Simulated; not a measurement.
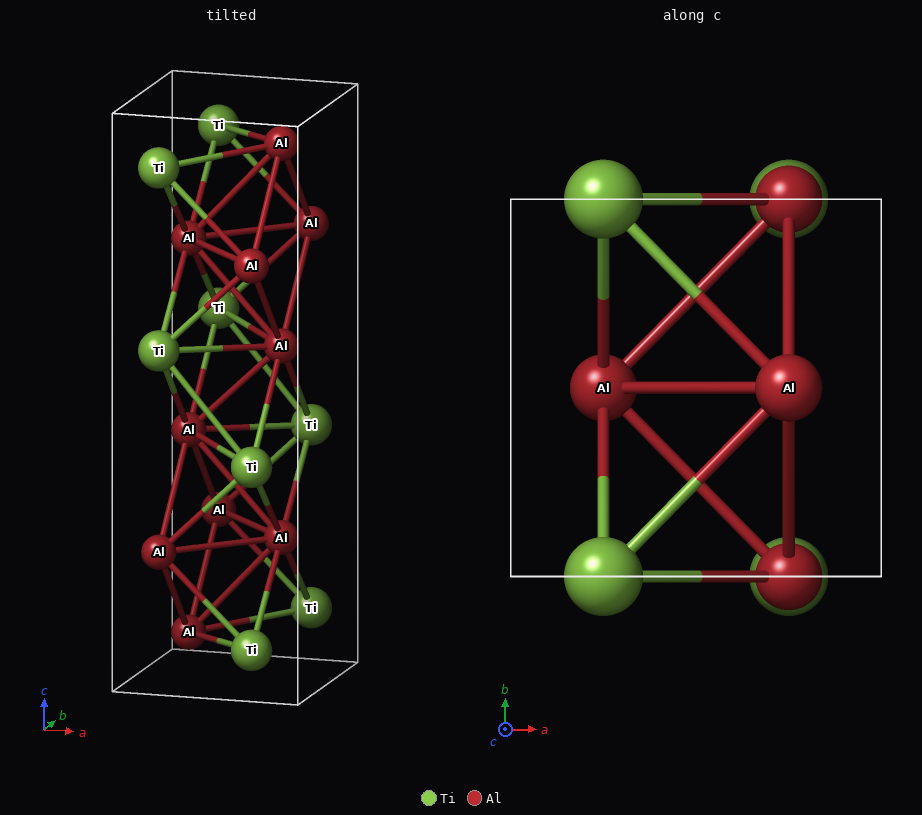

View slightly off an axis and along the c axis, drawn as a ball-and-stick model. Atoms at the boundary of the conventional unit cell (the box) are drawn once for each face, edge or corner they touch.

TiAl₂, space group Pmma (No. 51), a = 3.90 Å, b = 3.97 Å, c = 11.90 Å, α = 90.00°, β = 90.00°, γ = 90.00°.

Computational set-up: DFT PBEsol, scalar-relativistic, plane waves, PAW, an energy cutoff of 420 eV, k-points about 0.13 Å⁻¹ apart, Gaussian smearing of 0.15 eV, no spin polarisation.

Is it conducting or gapped at this level?

Answer. No gap: in this calculation bands cross the Fermi level.

Under what pressure is the structure?

Answer. The computed pressure is 1.8 GPa (compressed: it would expand). The stress isn't hydrostatic: its largest component is 2.9 GPa in size.

The structure comes from a structure as deposited in the Crystallography Open Database. The crystal was then opened or pressed together across a cut. A calculation with the program used it as input.

At this level of theory the run's own cell isn't at rest (forces up to 0.7 eV/Å), so its distances can differ from those at equilibrium, the more so the softer the solid.

Cost: the PBEsol single point behind this (12 atoms in its input) took 46 s (wall time) on 2 threads of Arm Neoverse V2, with a peak memory of 1.1 GiB. The command was `dft run input.yaml --threads 2 --pin off --max-ram 5120MiB --backend cpu --events-out ev --progress --plain --runs-dir out`. The host was shared, so the time is rough. The program was a development build.
